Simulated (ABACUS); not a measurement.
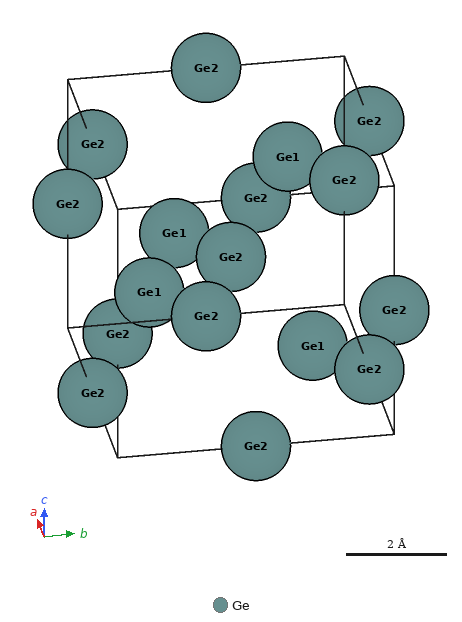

Fig. 1: The input geometry (spheres-only view of the cell 4 times as large as that of the calculation, set on its symmetry axes, seen at an oblique angle; atoms are numbered from 1 in the order of the input).

# Ge: geometry relaxation (part 1 of 2)

System: Ge (Fd-3m, 2 atoms in the cell).
Method: Kohn-Sham DFT of a periodic cell, SCAN, SG15 ONCV 1.2 PBE, no spin polarisation (ABACUS 3.10.1).

The structure derives from an entry of the Crystallography Open Database.

Output
```
ABACUS v3.10.1

               Atomic-orbital Based Ab-initio Computation at UStc

 ------------------------------------------------------------------------------------

 READING GENERAL INFORMATION
                           global_out_dir = OUT.Ge/
                           global_in_card = INPUT
                               pseudo_dir = ./
                              orbital_dir = ./
                                    DSIZE = 4
                                    GSIZE = 1

 READING UNITCELL INFORMATION
                                    ntype = 1
                  lattice constant (Bohr) = 10.6917
              lattice constant (Angstrom) = 5.65782

 READING ATOM TYPE 1
                               atom label = Ge
                      L=0, number of zeta = 2
                      L=1, number of zeta = 2
                      L=2, number of zeta = 2
             number of atom for this type = 2

                        TOTAL ATOM NUMBER = 2
DIRECT COORDINATES
    atom                   x                   y                   z     mag                  vx                  vy                  vz
taud_Ge1            0.2500000000        0.2500000000        0.2500000000  0.0000        0.0000000000        0.0000000000        0.0000000000
taud_Ge2            0.5000000000        0.5000000000        0.5000000000  0.0000        0.0000000000        0.0000000000        0.0000000000

                          Volume (Bohr^3) = 305.551
                             Volume (A^3) = 45.278

 Lattice vectors: (Cartesian coordinate: in unit of a_0)
                 -0.5                  +0                +0.5
                   +0                +0.5                +0.5
                 -0.5                +0.5                  +0
 Reciprocal vectors: (Cartesian coordinate: in unit of 2 pi/a_0)
                   -1                  -1                  +1
                   +1                  +1                  +1
                   -1                  +1                  -1
 The esolver type has been set to : ksdft_lcao

                PAO radial cut off (Bohr) = 10

 Read in pseudopotential file is Ge_ONCV_PBE-1.2.upf
                     pseudopotential type = NC
          exchange-correlation functional = PBE
                 nonlocal core correction = 0
                        valence electrons = 14
                                     lmax = 2
                           number of zeta = 0
                     number of projectors = 6
                           L of projector = 0
                           L of projector = 0
                           L of projector = 1
                           L of projector = 1
                           L of projector = 2
                           L of projector = 2
 XC functional updated to : scan
          exchange-correlation functional = SCAN
     initial pseudo atomic orbital number = 0

 SETUP THE ELECTRONS NUMBER
            electron number of element Ge = 14
      total electron number of element Ge = 28
            AUTOSET number of electrons:  = 28
                           occupied bands = 14
                                   NLOCAL = 36
                                   NBANDS = 18
                                   NBANDS = 18
                                   NLOCAL = 36

%%%%%%%%%%%%%%%%%%%%%%%%%%%%%%%%%%%%%%%%%%%%%%%%%%%%%%%%%%%%%%%%%%%%%%%%%%%%%%%%%%%%%%%%%%%%%%%%%%%%%%%%%%
 Warning: the number of valence electrons in pseudopotential > 4 for Ge: [Ar] 3d10 4s2 4p2
 Pseudopotentials with additional electrons can yield (more) accurate outcomes, but may be less efficient.
 If you're confident that your chosen pseudopotential is appropriate, you can safely ignore this warning.
%%%%%%%%%%%%%%%%%%%%%%%%%%%%%%%%%%%%%%%%%%%%%%%%%%%%%%%%%%%%%%%%%%%%%%%%%%%%%%%%%%%%%%%%%%%%%%%%%%%%%%%%%%

 SETUP THE PLANE WAVE BASIS
 energy cutoff for charge/potential (unit:Ry) = 400
            fft grid for charge/potential = [ 50, 50, 50 ]
                        fft grid division = [ 5, 5, 5 ]
        big fft grid for charge/potential = [ 10, 10, 10 ]
                                     nbxx = 300
                                     nrxx = 37500

 SETUP PLANE WAVES FOR CHARGE/POTENTIAL
                    number of plane waves = 41151
                         number of sticks = 1573

 PARALLEL PW FOR CHARGE/POTENTIAL
     PROC   COLUMNS(POT)             PW
        1            394          10289
        2            393          10287
        3            393          10288
        4            393          10287
 --------------- sum -------------------
        4           1573          41151
                            number of |g| = 388
                                  max |g| = 1156
                                  min |g| = 0

----------- Double Check Mixing Parameters Begin ------------
mixing_type: broyden
mixing_beta: 0.7
mixing_gg0: 1
mixing_gg0_min: 0.1
mixing_ndim: 8
----------- Double Check Mixing Parameters End ------------

 LATTICE VECTORS: (CARTESIAN COORDINATE: IN UNIT OF A0)
                 -0.5                  +0                +0.5
                   +0                +0.5                +0.5
                 -0.5                +0.5                  +0
                       right hand lattice = 1
                                   NORM_A = 0.707107
                                   NORM_B = 0.707107
                                   NORM_C = 0.707107
                           ALPHA (DEGREE) = 60
                           BETA  (DEGREE) = 60
                           GAMMA (DEGREE) = 60

 The lattice vectors have been changed (STRU_SIMPLE.cif)

(for optimal symmetric configuration:)
                             BRAVAIS TYPE = 3
                     BRAVAIS LATTICE NAME = 03. Cubic F (face-centered)
                                    ibrav = 3
                                    IBRAV = 3
                                  BRAVAIS = FACE CENTERED CUBIC
                       LATTICE CONSTANT A = 1
Original cell was already a primitive cell.
                        ROTATION MATRICES = 48
              PURE POINT GROUP OPERATIONS = 24
                   SPACE GROUP OPERATIONS = 48
                                       C2 = 3
                                       C3 = 8
                                       C4 = 0
                                       C6 = 0
                                       S1 = 6
                                       S3 = 0
                                       S4 = 6
                                       S6 = 0
                              POINT GROUP = T_d
               POINT GROUP IN SPACE GROUP = O_h

 SETUP K-POINTS
                                    nspin = 1
                   Input type of k points = Monkhorst-Pack(Gamma)
                                   nkstot = 216
                       right hand lattice = 1
(for reciprocal lattice: )
                             BRAVAIS TYPE = 2
                     BRAVAIS LATTICE NAME = 02. Cubic I (body-centered)
                                    ibrav = 2
                       right hand lattice = 1
(for k-lattice: )
                             BRAVAIS TYPE = 2
                     BRAVAIS LATTICE NAME = 02. Cubic I (body-centered)
                                    ibrav = 2
                       right hand lattice = 1
                        ROTATION MATRICES = 48
                               nkstot_ibz = 16
K-POINTS REDUCTION ACCORDING TO SYMMETRY
     IBZ    DIRECT_X    DIRECT_Y    DIRECT_Z  WEIGHT  ibz2bz
       1  0.00000000  0.00000000  0.00000000  0.0046       0
       2  0.16666667  0.16666667  0.16666667  0.0370       1
       3  0.33333333  0.33333333  0.33333333  0.0370       2
       4  0.50000000  0.50000000  0.50000000  0.0185       3
       5  0.16666667  0.16666667  0.00000000  0.0278       7
       6  0.33333333  0.33333333  0.16666667  0.1111       8
       7  0.50000000  0.50000000  0.33333333  0.1111       9
       8  0.50000000  0.33333333  0.33333333  0.1111      10
       9  0.33333333  0.16666667  0.16666667  0.0556      11
      10  0.33333333  0.33333333  0.00000000  0.0278      14
      11  0.50000000  0.50000000  0.16666667  0.1111      15
      12 -0.33333333  0.33333333  0.33333333  0.0556      16
      13  0.50000000  0.50000000  0.00000000  0.0139      21
      14  0.50000000  0.33333333  0.16666667  0.1111      51
      15  0.50000000  0.33333333 -0.33333333  0.1111      52
      16  0.50000000  0.33333333 -0.16666667  0.0556      58

                               nkstot now = 16
[... K-POINTS DIRECT COORDINATES: 16 rows ...]

           k-point number in this process = 16
       minimum distributed K point number = 16
[... stars of the k points ...]

[... K-POINTS CARTESIAN COORDINATES: 16 rows ...]

[... K-POINTS DIRECT COORDINATES: 16 rows ...]

 SETUP PLANE WAVES FOR WAVE FUNCTIONS
     energy cutoff for wavefunc (unit:Ry) = 100
              fft grid for wave functions = [ 50, 50, 50 ]
                    number of plane waves = 6375
                         number of sticks = 451

 PARALLEL PW FOR WAVE FUNCTIONS
     PROC   COLUMNS(POT)             PW
        1            112           1593
        2            113           1594
        3            113           1594
        4            113           1594
 --------------- sum -------------------
        4            451           6375

 SET NONLOCAL PSEUDOPOTENTIAL PROJECTORS
 max number of nonlocal projetors among all species is 6

 -------------------------------------------
 STEP OF RELAXATION : 1
 -------------------------------------------

 SETUP SEARCHING RADIUS FOR PROGRAM TO SEARCH ADJACENT ATOMS
                  longest orb rcut (Bohr) = 7
   longest nonlocal projector rcut (Bohr) = 2.72
                     search radius (Bohr) = 19.4
              searching radius is (Bohr)) = 19.4
         searching radius unit is (Bohr)) = 10.7
                         PeriodicBoundary = 1
                        Radius(unit:lat0) = 1.82
                                   glayer = [ 5, 5, 5 ]
                             glayer_minus = [ 4, 4, 4 ]

Find the coordinate range of the input atom(unit:lat0).
                                  min_tau = [ -4.5, -3.75, -3.75 ]
                                  max_tau = [ 3.75, 4.5, 4.5 ]
                                BoxNumber = [ 9, 9, 9 ]

 SETUP EXTENDED REAL SPACE GRID FOR GRID INTEGRATION
                          real space grid = [ 50, 50, 50 ]
                 big cell numbers in grid = [ 10, 10, 10 ]
             meshcell numbers in big cell = [ 5, 5, 5 ]
                        extended fft grid = [ 12, 12, 12 ]
                dimension of extened grid = [ 35, 35, 35 ]
                            UnitCellTotal = 125
              Atom number in sub-FFT-grid = 2
    Local orbitals number in sub-FFT-grid = 36
                                ParaV.nnr = 23814
                                 init_chg = atomic

 LCAO ALGORITHM --------------- ION=   1  ELEC=   1--------------------------------

 Density error is 0.0471185101452
----------------------------------------------------------
     Energy           Rydberg                 eV
----------------------------------------------------------
 E_KohnSham     -281.2682256768      -3826.8505355540
 E_Harris       -279.5377770650      -3803.3065743383
 E_Fermi        0.7662579192         10.4254738383
----------------------------------------------------------

 LCAO ALGORITHM --------------- ION=   1  ELEC=   2--------------------------------

 Density error is 0.0125000376391
----------------------------------------------------------
     Energy           Rydberg                 eV
----------------------------------------------------------
 E_KohnSham     -281.5030095413      -3830.0449339103
 E_Harris       -280.4740712941      -3816.0455108586
 E_Fermi        0.7803536433         10.6172560043
----------------------------------------------------------

 LCAO ALGORITHM --------------- ION=   1  ELEC=   3--------------------------------

 Density error is 0.0055628654575
----------------------------------------------------------
     Energy           Rydberg                 eV
----------------------------------------------------------
 E_KohnSham     -281.5076910689      -3830.1086293608
 E_Harris       -281.3481844366      -3827.9384302933
 E_Fermi        0.7923469844         10.7804337811
----------------------------------------------------------

 LCAO ALGORITHM --------------- ION=   1  ELEC=   4--------------------------------

 Density error is 0.000659515573857
----------------------------------------------------------
     Energy           Rydberg                 eV
----------------------------------------------------------
 E_KohnSham     -281.5077954477      -3830.1100495073
 E_Harris       -281.5225766218      -3830.3111576977
 E_Fermi        0.7976766664         10.8529478249
----------------------------------------------------------

 LCAO ALGORITHM --------------- ION=   1  ELEC=   5--------------------------------

 Density error is 0.000150919903801
----------------------------------------------------------
     Energy           Rydberg                 eV
----------------------------------------------------------
 E_KohnSham     -281.5077967487      -3830.1100672086
 E_Harris       -281.5130435708      -3830.1814538852
 E_Fermi        0.7979045660         10.8560485582
----------------------------------------------------------

 LCAO ALGORITHM --------------- ION=   1  ELEC=   6--------------------------------

 Density error is 1.68692989014e-05
----------------------------------------------------------
     Energy           Rydberg                 eV
----------------------------------------------------------
 E_KohnSham     -281.5077967714      -3830.1100675167
 E_Harris       -281.5062643123      -3830.0892173416
 E_Fermi        0.7977810665         10.8543682614
----------------------------------------------------------

 LCAO ALGORITHM --------------- ION=   1  ELEC=   7--------------------------------

 Density error is 8.74144593301e-06
----------------------------------------------------------
     Energy           Rydberg                 eV
----------------------------------------------------------
 E_KohnSham     -281.5077967738      -3830.1100675495
 E_Harris       -281.5077511375      -3830.1094466359
 E_Fermi        0.7978096414         10.8547570428
----------------------------------------------------------

 LCAO ALGORITHM --------------- ION=   1  ELEC=   8--------------------------------

 Density error is 1.75196991969e-07
----------------------------------------------------------
     Energy           Rydberg                 eV
----------------------------------------------------------
 E_KohnSham     -281.5077967738      -3830.1100675501
 E_Harris       -281.5077934440      -3830.1100222453
 E_Fermi        0.7978085003         10.8547415175
----------------------------------------------------------

 LCAO ALGORITHM --------------- ION=   1  ELEC=   9--------------------------------

 Density error is 1.50555916633e-07
----------------------------------------------------------
     Energy           Rydberg                 eV
```

The command was `OMP_NUM_THREADS=1 mpirun -np 4 abacus > log`.
